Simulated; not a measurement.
Geometry relaxation, with input and output: Mo$_{6}$RuSi$_{16}$ (part 1 of 2)

Mo$_{6}$RuSi$_{16}$ (defect cell, 23 atoms in the cell), computed with DFT PBE, scalar-relativistic, plane waves, PAW, no spin polarisation.

The structure derives from an entry of the Crystallography Open Database. It belongs to a series of runs on one base structure; here: Ru after trading places with the vacancy, charge +0, atoms relaxed.

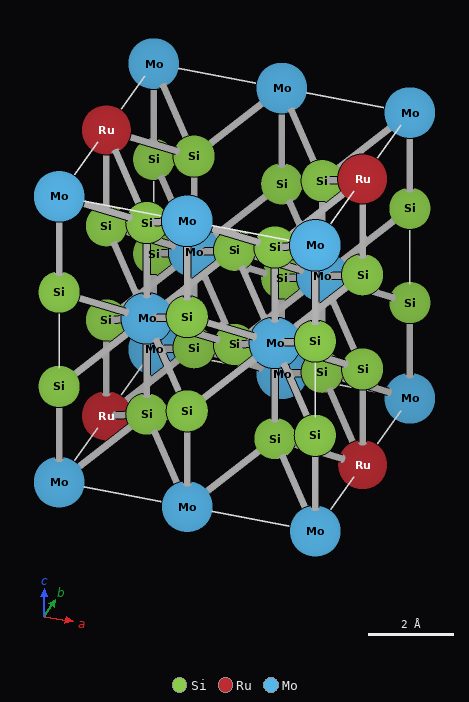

Fig. 1: The structure as given in the input (ball-and-stick view of the cell of the calculation, seen at an oblique angle). An atom can appear more than once, as a periodic image.

## Input file
```yaml
crystal:
  lattice:
    - [-6.4336947495, 0.0, 0.0]
    - [0.0, -6.4336947495, 0.0]
    - [0.0, 0.0, 7.873019934]
  atoms:
    - { symbol: Si, position: [0.75, 0.75, 0.8350991367] }
    - { symbol: Si, position: [0.5, 0.5, 0.3350991367] }
    - { symbol: Si, position: [0.25, 0.75, 0.8350991367] }
    - { symbol: Si, position: [0.0, 0.5, 0.3350991367] }
    - { symbol: Si, position: [0.75, 0.25, 0.8350991367] }
    - { symbol: Si, position: [0.5, 0.0, 0.3350991367] }
    - { symbol: Si, position: [0.25, 0.25, 0.8350991367] }
    - { symbol: Si, position: [1.0, 1.0, 0.3350991367] }
    - { symbol: Si, position: [0.75, 0.75, 0.1649008633] }
    - { symbol: Si, position: [0.5, 0.5, 0.6649008633] }
    - { symbol: Si, position: [0.25, 0.75, 0.1649008633] }
    - { symbol: Si, position: [0.0, 0.5, 0.6649008633] }
    - { symbol: Si, position: [0.75, 0.25, 0.1649008633] }
    - { symbol: Si, position: [0.5, 0.0, 0.6649008633] }
    - { symbol: Si, position: [0.25, 0.25, 0.1649008633] }
    - { symbol: Si, position: [1.0, 1.0, 0.6649008633] }
    - { symbol: Ru, position: [0.0, 0.5, 0.0] }
    - { symbol: Mo, position: [0.25, 0.25, 0.5] }
    - { symbol: Mo, position: [0.75, 0.25, 0.5] }
    - { symbol: Mo, position: [0.5, 0.0, 0.0] }
    - { symbol: Mo, position: [0.25, 0.75, 0.5] }
    - { symbol: Mo, position: [0.0, 1.0, 0.0] }
    - { symbol: Mo, position: [0.75, 0.75, 0.5] }
basis:
  ecutwfc: 420
  xc_grid: 2
kpoints:
  mp_grid: { grid: [4, 4, 3], shift: [0.5, 0.5, 0.0] }
hamiltonian:
  xc: pbe
scf:
  occupations: { method: gaussian, width: 0.1 }
output:
  forces: true
  stress: false
  eigenvalues: true
  write_density: true
  write_potential: true
  elf: true
  volumetric_format: npy
relax:
  adjacent_minimum: "off"
  f_tol: 0.02
  max_steps: 60
```

Machine: 4 threads of Intel Xeon @ 2.50GHz (Skylake/Cascade Lake), 189 GiB of memory available, shared host.

Launched with:
```bash
dft run input.yaml --threads 4 --pin off --max-ram 10240MiB --backend cpu --events-out ev --progress --plain --runs-dir out
```

## Log
```
Engine: dft, x86_64-unknown-linux-gnu
Pseudopotentials: kind: paw
Pseudopotential: Si, paw, valence charge 4, recommended cutoff 420 eV (normal), Si.paw
Pseudopotential: Ru, paw, valence charge 16, recommended cutoff 420 eV (normal), Ru.paw
Pseudopotential: Mo, paw, valence charge 14, recommended cutoff 420 eV (normal), Mo.paw
Functional definition: PBE
  parameter kappa = 0.804
  parameter beta = 0.06672455060314922
  exchange = pbe_x(kappa = kappa, mu = beta*pi^2/3)
  correlation = pbe_c(beta = beta)
Crystal: 23 atoms, lattice volume = 325.883 Å³
Basis set: ecut = 420 eV, 6335 PW (Γ), exchange–correlation on 90×90×108 points (8 copies of the dense FFT grid, shifted against one another)
Bands: 105, of which v1, the nominal top of the filled ones, is band 82 counted from 1 (81 counted from 0)
Symmetry: 8 space group operations
Space group: Pmmm (ITA 47), of the structure as read, at distance tolerance 6.9e-5 Å
k-points: 8 of 48
Non-local potential: Si, projectors of the file, l = 0: 2, l = 1: 2, l = 2: 2
Non-local potential: Ru, projectors of the file, l = 0: 3, l = 1: 2, l = 2: 2, l = 3: 1
Non-local potential: Mo, projectors of the file, l = 0: 3, l = 1: 2, l = 2: 2, l = 3: 1
PAW form: soft (Blöchl's): semilocal exchange-correlation on the pseudo side does not see the compensation charge
PAW one-centre angular grid: Si, 110 points (default); XC on 64 Gauss nodes
PAW one-centre angular grid: Ru, 590 points (default); XC on 64 Gauss nodes
PAW one-centre angular grid: Mo, 590 points (default); XC on 64 Gauss nodes
Initial density: superposition of atomic densities (neutral atoms: chi_scale 0, normalization atom), corrected by the library's trained network
Initial wavefunctions: pseudopotential atomic-orbital guess
Functional: x = pbe(κ = 0.804, μ = 0.2195149727645171), c = pbe(β = 0.06672455060314922)
SCF iter   1: F=—  HF=-45795.413579 eV  |F-HF|=—  |Δ(HF+E_count)|=         —  Δρ=6.03e-3  dr2=2.35e-1  ethr=1.77e-3  ⟨swp⟩=8.1  Hψ=3682  notcnv=0
preconditioner: auto → Kerker (q_TF=auto, 2.433 Å⁻¹)  [metal: Δε(μ)=0.023 eV  Ē_g=6.999 eV  σ=0.100 eV  W_gap=0.13  n_scr=82 (ndim 8)  ℏωp=21.4 eV  f_vac=0.002  D(μ)=4.43/eV (n_scr^D=18)]
SCF iter   2: F=—  HF=-45795.392277 eV  |F-HF|=—  |Δ(HF+E_count)|=   2.13e-2  Δρ=3.38e-3  dr2=9.28e-2  ethr=1.43e-4  ⟨swp⟩=1.2  Hψ=970  notcnv=0  defer=3
SCF iter   3: F=—  HF=-45795.379234 eV  |F-HF|=—  |Δ(HF+E_count)|=   1.30e-2  Δρ=6.03e-4  dr2=2.84e-3  ethr=5.66e-5  ⟨swp⟩=2.0  Hψ=1049  notcnv=0  defer=3
SCF iter   4: F=—  HF=-45795.379118 eV  |F-HF|=—  |Δ(HF+E_count)|=   1.16e-4  Δρ=1.73e-4  dr2=3.90e-4  ethr=1.73e-6  ⟨swp⟩=2.0  Hψ=1150  notcnv=0  defer=3
SCF iter   5: F=—  HF=-45795.379098 eV  |F-HF|=—  |Δ(HF+E_count)|=   1.98e-5  Δρ=5.82e-5  dr2=3.08e-5  ethr=2.38e-7  ⟨swp⟩=2.4  Hψ=1091  notcnv=0  defer=5
SCF iter   6: F=-45795.379102 eV  HF=-45795.379102 eV  |F-HF|=4.57e-7  |Δ(HF+E_count)|=   4.27e-6  Δρ=2.09e-5  dr2=4.53e-6  ethr=6.10e-9  ⟨swp⟩=20.1  Hψ=7552  notcnv=0
SCF 1 converged in 6 iterations: F = -45795.379102 eV  dr2 = 4.53e-6
  greatest PAW one-centre occupation: 0.998 electrons in one spin orbital (limit 2), on the Mo atom at site 21 (counted from 0), in its partial waves of l = 0
relax step   1: F+E_penalty+E_count = -45795.37910204 eV  Δ(F+E_penalty+E_count) = +0.000e0 eV  max|allowed force component| = 4.685e-1 eV/Å  Δτ_max = 0.0000 Å  (6 SCF iters, dr2 threshold 1.00e-5 eV, accepted)
Initial density: handed on by an earlier stage of this run
Initial wavefunctions: those handed on with the density
iter 1 solved again at ethr=5.77e-5 eV; its pass at ethr=3.10e-3 eV (dr2=9.47e-2 eV) is discarded
SCF iter   1: F=—  HF=-45795.524421 eV  |F-HF|=—  |Δ(HF+E_count)|=         —  Δρ=4.27e-3  dr2=9.59e-2  ethr=5.77e-5  ⟨swp⟩=1.9  Hψ=2467  notcnv=0  defer=128
preconditioner: auto → Kerker (q_TF=auto, 2.433 Å⁻¹)  [metal: Δε(μ)=0.083 eV  Ē_g=6.977 eV  σ=0.100 eV  W_gap=0.44  n_scr=82 (ndim 8)  ℏωp=21.4 eV  f_vac=0.000  D(μ)=2.69/eV (n_scr^D=6)]
SCF iter   2: F=—  HF=-45795.512523 eV  |F-HF|=—  |Δ(HF+E_count)|=   1.19e-2  Δρ=2.51e-3  dr2=3.60e-2  ethr=5.77e-5  ⟨swp⟩=1.0  Hψ=712  notcnv=0  defer=128
SCF iter   3: F=—  HF=-45795.505786 eV  |F-HF|=—  |Δ(HF+E_count)|=   6.74e-3  Δρ=2.60e-4  dr2=3.58e-4  ethr=2.20e-5  ⟨swp⟩=2.4  Hψ=1083  notcnv=0  defer=128
SCF iter   4: F=—  HF=-45795.505926 eV  |F-HF|=—  |Δ(HF+E_count)|=   1.40e-4  Δρ=6.43e-5  dr2=2.76e-5  ethr=2.18e-7  ⟨swp⟩=2.0  Hψ=1145  notcnv=0  defer=128
iter 5 did not close the SCF: its close was put off for the readings that it lacked (scf_convergence_deferred on its scf_iter line)
SCF iter   5: F=-45795.505926 eV  HF=-45795.505927 eV  |F-HF|=1.29e-6  |Δ(HF+E_count)|=   1.12e-6  Δρ=2.03e-5  dr2=3.63e-6  ethr=1.68e-8  ⟨swp⟩=2.0  Hψ=1049  notcnv=0  defer=128
SCF iter   6: F=-45795.505928 eV  HF=-45795.505928 eV  |F-HF|=5.57e-8  |Δ(HF+E_count)|=   5.00e-7  Δρ=7.26e-6  dr2=5.03e-7  ethr=2.21e-9  ⟨swp⟩=18.8  Hψ=7448  notcnv=0
SCF 2 converged in 6 iterations: F = -45795.505928 eV  dr2 = 5.03e-7
  greatest PAW one-centre occupation: 0.998 electrons in one spin orbital (limit 2), on the Mo atom at site 19 (counted from 0), in its partial waves of l = 0
relax step   2: F+E_penalty+E_count = -45795.50592756 eV  Δ(F+E_penalty+E_count) = -1.268e-1 eV  max|allowed force component| = 4.328e-1 eV/Å  Δτ_max = 0.0595 Å  (6 SCF iters, dr2 threshold 1.37e-5 eV, accepted)
SCF iter   1: F=—  HF=-45795.531287 eV  |F-HF|=—  |Δ(HF+E_count)|=         —  Δρ=1.70e-3  dr2=1.79e-2  ethr=4.01e-5  ⟨swp⟩=2.0  Hψ=1518  notcnv=0  defer=130
preconditioner: auto → Resta (q_TF=auto, 2.433 Å⁻¹)  ε∞=10.4  [insulator: Δε(μ)=0.127 eV  Ē_g=6.969 eV  σ=0.100 eV  W_gap=0.60  n_scr=82 (ndim 8)  ℏωp=21.4 eV  f_vac=0.000  D(μ)=2.70/eV (n_scr^D=6)  ε∞_Penn≈10.4]
SCF iter   2: F=—  HF=-45795.528588 eV  |F-HF|=—  |Δ(HF+E_count)|=   2.70e-3  Δρ=9.71e-4  dr2=5.18e-3  ethr=1.09e-5  ⟨swp⟩=1.0  Hψ=968  notcnv=0  defer=130
SCF iter   3: F=—  HF=-45795.527731 eV  |F-HF|=—  |Δ(HF+E_count)|=   8.57e-4  Δρ=9.73e-5  dr2=2.17e-5  ethr=3.16e-6  ⟨swp⟩=2.1  Hψ=1084  notcnv=0  defer=130
iter 4 did not close the SCF: its close was put off for the readings that it lacked (scf_convergence_deferred on its scf_iter line)
SCF iter   4: F=-45795.527728 eV  HF=-45795.527729 eV  |F-HF|=5.41e-7  |Δ(HF+E_count)|=   2.50e-6  Δρ=1.36e-5  dr2=9.31e-7  ethr=1.32e-8  ⟨swp⟩=2.0  Hψ=1277  notcnv=0  defer=130
iter 5 did not close the SCF: its close was put off for the readings that it lacked (scf_convergence_deferred on its scf_iter line)
SCF iter   5: F=-45795.527728 eV  HF=-45795.527728 eV  |F-HF|=1.94e-8  |Δ(HF+E_count)|=   1.23e-7  Δρ=3.28e-6  dr2=5.26e-8  ethr=5.68e-10  ⟨swp⟩=2.0  Hψ=1220  notcnv=0  defer=130
SCF iter   6: F=-45795.527728 eV  HF=-45795.527728 eV  |F-HF|=1.01e-9  |Δ(HF+E_count)|=   3.88e-9  Δρ=8.57e-7  dr2=4.16e-9  ethr=3.21e-11  ⟨swp⟩=15.8  Hψ=6350  notcnv=0
SCF 3 converged in 6 iterations: F = -45795.527728 eV  dr2 = 4.16e-9
relax step   3: F+E_penalty+E_count = -45795.52772846 eV  Δ(F+E_penalty+E_count) = -2.180e-2 eV  max|allowed force component| = 5.913e-2 eV/Å  Δτ_max = 0.0214 Å  (6 SCF iters, dr2 threshold 1.17e-5 eV, accepted)
SCF iter   1: F=—  HF=-45795.528238 eV  |F-HF|=—  |Δ(HF+E_count)|=         —  Δρ=2.66e-4  dr2=5.16e-4  ethr=7.41e-6  ⟨swp⟩=2.5  Hψ=1423  notcnv=0  defer=3
preconditioner: auto → Resta (q_TF=auto, 2.433 Å⁻¹)  ε∞=10.4  [insulator: Δε(μ)=0.130 eV  Ē_g=6.968 eV  σ=0.100 eV  W_gap=0.62  n_scr=82 (ndim 8)  ℏωp=21.4 eV  f_vac=0.000  D(μ)=2.67/eV (n_scr^D=6)  ε∞_Penn≈10.4]
SCF iter   2: F=—  HF=-45795.528157 eV  |F-HF|=—  |Δ(HF+E_count)|=   8.04e-5  Δρ=1.45e-4  dr2=1.40e-4  ethr=3.14e-7  ⟨swp⟩=1.0  Hψ=968  notcnv=0  defer=3
SCF iter   3: F=—  HF=-45795.528120 eV  |F-HF|=—  |Δ(HF+E_count)|=   3.74e-5  Δρ=1.76e-5  dr2=8.06e-7  ethr=8.57e-8  ⟨swp⟩=2.0  Hψ=1126  notcnv=0  defer=3
SCF iter   4: F=—  HF=-45795.528304 eV  |F-HF|=—  |Δ(HF+E_count)|=   1.84e-4  Δρ=3.88e-6  dr2=3.27e-8  ethr=6.10e-11  ⟨swp⟩=14.0  Hψ=6707  notcnv=0
iter 5 did not close the SCF: its close was put off for the readings that it lacked (scf_convergence_deferred on its scf_iter line)
SCF iter   5: F=-45795.528304 eV  HF=-45795.528304 eV  |F-HF|=9.53e-10  |Δ(HF+E_count)|=   2.12e-9  Δρ=6.93e-7  dr2=1.80e-9  ethr=2.00e-11  ⟨swp⟩=2.4  Hψ=1194  notcnv=0
SCF iter   6: F=-45795.528304 eV  HF=-45795.528304 eV  |F-HF|=1.46e-11  |Δ(HF+E_count)|=  7.28e-11  Δρ=1.48e-7  dr2=7.69e-11  ethr=1.10e-12  ⟨swp⟩=5.5  Hψ=4406  notcnv=0
SCF 4 converged in 6 iterations: F = -45795.528304 eV  dr2 = 7.69e-11
relax step   4: F+E_penalty+E_count = -45795.52830412 eV  Δ(F+E_penalty+E_count) = -5.757e-4 eV  max|allowed force component| = 2.448e-2 eV/Å  Δτ_max = 0.0052 Å  (6 SCF iters, accepted)
SCF iter   1: F=—  HF=-45795.528217 eV  |F-HF|=—  |Δ(HF+E_count)|=         —  Δρ=7.23e-5  dr2=3.72e-5  ethr=2.29e-7  ⟨swp⟩=2.1  Hψ=1463  notcnv=0
preconditioner: auto → Resta (q_TF=auto, 2.433 Å⁻¹)  ε∞=10.4  [insulator: Δε(μ)=0.128 eV  Ē_g=6.968 eV  σ=0.100 eV  W_gap=0.61  n_scr=82 (ndim 8)  ℏωp=21.4 eV  f_vac=0.000  D(μ)=2.70/eV (n_scr^D=6)  ε∞_Penn≈10.4]
SCF iter   2: F=—  HF=-45795.528392 eV  |F-HF|=—  |Δ(HF+E_count)|=   1.75e-4  Δρ=3.91e-5  dr2=1.05e-5  ethr=2.27e-8  ⟨swp⟩=1.0  Hψ=968  notcnv=0
iter 3 did not close the SCF: its close was put off for the readings that it lacked (scf_convergence_deferred on its scf_iter line)
SCF iter   3: F=-45795.528390 eV  HF=-45795.528390 eV  |F-HF|=1.69e-8  |Δ(HF+E_count)|=   2.21e-6  Δρ=4.46e-6  dr2=5.14e-8  ethr=6.41e-9  ⟨swp⟩=2.0  Hψ=1086  notcnv=0
iter 4 did not close the SCF: its close was put off for the readings that it lacked (scf_convergence_deferred on its scf_iter line)
SCF iter   4: F=-45795.528390 eV  HF=-45795.528390 eV  |F-HF|=1.14e-9  |Δ(HF+E_count)|=   2.47e-9  Δρ=9.95e-7  dr2=3.16e-9  ethr=3.14e-11  ⟨swp⟩=2.1  Hψ=1210  notcnv=0
iter 5 did not close the SCF: its close was put off for the readings that it lacked (scf_convergence_deferred on its scf_iter line)
SCF iter   5: F=-45795.528390 eV  HF=-45795.528390 eV  |F-HF|=1.82e-10  |Δ(HF+E_count)|=  8.73e-11  Δρ=2.58e-7  dr2=3.93e-10  ethr=1.92e-12  ⟨swp⟩=2.1  Hψ=1210  notcnv=0
SCF iter   6: F=-45795.528390 eV  HF=-45795.528390 eV  |F-HF|=1.46e-11  |Δ(HF+E_count)|=  1.46e-11  Δρ=7.05e-8  dr2=3.58e-11  ethr=1.00e-12  ⟨swp⟩=9.8  Hψ=4654  notcnv=0
SCF 5 converged in 6 iterations: F = -45795.528390 eV  dr2 = 3.58e-11
relax step   5: F+E_penalty+E_count = -45795.52838978 eV  Δ(F+E_penalty+E_count) = -8.566e-5 eV  max|allowed force component| = 4.425e-4 eV/Å  Δτ_max = 0.0016 Å  (6 SCF iters, accepted)
```

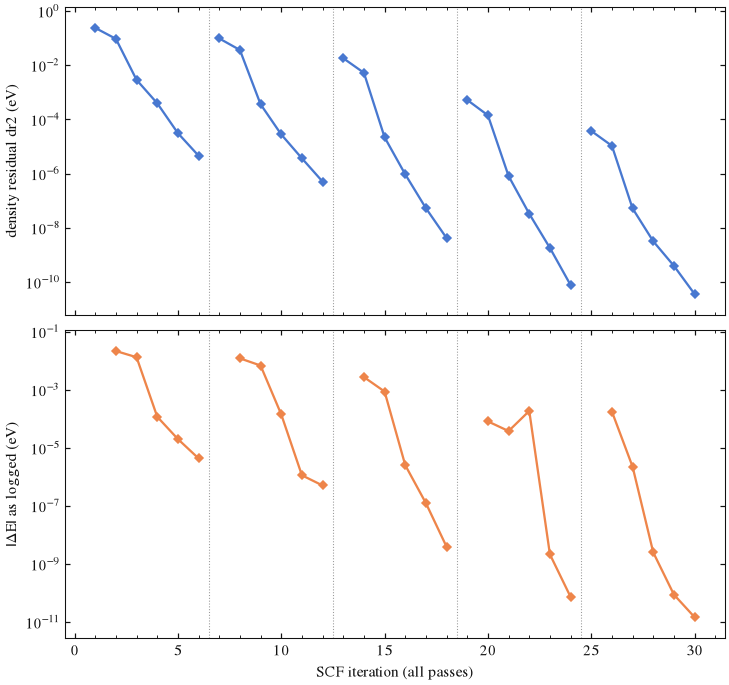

Fig. 2: Convergence of the self-consistent field: density residual dr2 and size of the energy change against the SCF iteration. The dotted lines part the SCF passes of the relaxation: geometry steps, rejected trials and re-solves on a re-selected basis. The 5 passes take 6 iterations each, 30 in all.

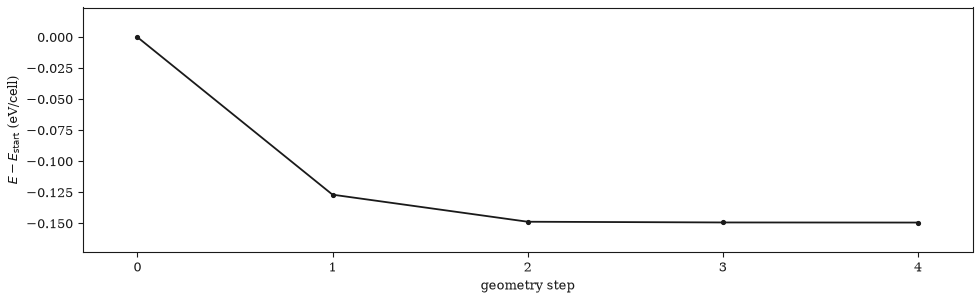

Fig. 3: Progress of the relaxation, step by step (the first geometry is step 0 here and step 1 in the log).

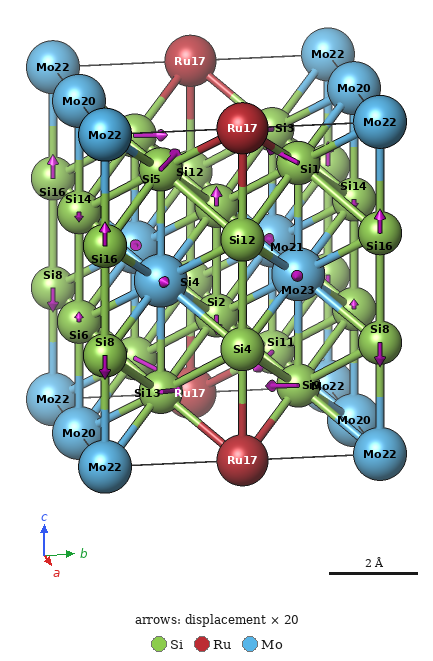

Fig. 4: The starting structure with the displacements as pink arrows, magnified 20 times (ball-and-stick view of the cell of the calculation, seen slightly off an axis). Over 4 geometry steps the energy falls by 0.149 eV per cell of the calculation. Largest force component: 0.47 eV/Å at the start, 0.00044 eV/Å at the end. The largest moves, 0.056 Å, are those of 8 atoms (Si1, Si3, Si5, Si7 and others). By element the largest moves are Si 0.056 Å, Mo 0.020 Å. Ru stays in place. The cell doesn't change. Among the contacts that change: Si8–Si16 2.597 → 2.656 Å, Si1–Si10 2.640 → 2.587 Å, Si2–Si10 2.597 → 2.644 Å, Si11–Mo22 2.619 → 2.661 Å. (Atoms are counted from 1 in the order of the input.)

```
SCF converged after 6 iterations
Free energy (F): -45795.528390 eV
Harris-Foulkes:  -45795.528390 eV  (|F-HF|=1.46e-11)
Internal energy: -45795.514928 eV  (E = F + TS)
E sigma→0 (E₀):  -45795.521659 eV
Entropy (-TS):   -0.013461 eV (-0.585 meV/atom)
Fermi energy:    14.589353 eV
--- Per-component energies (eV) ---
  E_band       = -516.085870
  E_kinetic    = 3851.837942
  E_local      = -9929.842544  (includes V_loc(G=0)·N_el)
  E_nonlocal   = 1598.208207
  E_hartree    = 3740.706300
  E_xc         = -2198.821136
  E_vxc        = -2394.823595  (∫ρ·V_xc dr)
  E_paw        = -30870.013860  (= ΣΔE_a)
  E_vpaw       = -1122.878602  (= ΣTr[D̂ρ^β])
  E_aug_tail   = 0.000136  (compensation charges beyond the density's cutoff)
  E_ewald      = -11987.589974
  E_smearing   = -0.013461  (= −TS)
  E_closure    = -0.000000  (closes the sum)
  Σ components = -45795.528390   (vs F -45795.528390, Δ=0.00e0)
--- Forces (eV/Å), atoms counted from 1 ---
  atom   1  Si     0.00009171    -0.00039595     0.00006663
  atom   2  Si     0.00000000     0.00000000     0.00004054
  atom   3  Si    -0.00009171    -0.00039595     0.00006663
  atom   4  Si     0.00000000     0.00000000    -0.00044253
  atom   5  Si     0.00009171     0.00039595     0.00006663
  atom   6  Si     0.00000000     0.00000000    -0.00019180
  atom   7  Si    -0.00009171     0.00039595     0.00006663
  atom   8  Si     0.00000000     0.00000000    -0.00022792
  atom   9  Si     0.00009171    -0.00039595    -0.00006663
  atom  10  Si     0.00000000     0.00000000    -0.00004054
  atom  11  Si    -0.00009171    -0.00039595    -0.00006663
  atom  12  Si     0.00000000     0.00000000     0.00044253
  atom  13  Si     0.00009171     0.00039595    -0.00006663
  atom  14  Si     0.00000000     0.00000000     0.00019180
  atom  15  Si    -0.00009171     0.00039595    -0.00006663
  atom  16  Si     0.00000000     0.00000000     0.00022792
  atom  17  Ru     0.00000000     0.00000000     0.00000000
  atom  18  Mo    -0.00009356    -0.00001685     0.00000000
  atom  19  Mo     0.00009356    -0.00001685     0.00000000
  atom  20  Mo    -0.00000000     0.00000000     0.00000000
  atom  21  Mo    -0.00009356     0.00001685     0.00000000
  atom  22  Mo     0.00000000     0.00000000     0.00000000
  atom  23  Mo     0.00009356     0.00001685     0.00000000
  max |Σ_I F_I| component: 5.15e-19 eV/Å
--- Band table (eV; the first three rows and the last of 8) ---
```

Run time: the PBE relaxation behind this (23 atoms in its input) took 53 s of wall time on 4 threads of Intel Xeon at 2.5 GHz (Skylake/Cascade Lake). The machine was shared, so the time is rough. The program was a development build.
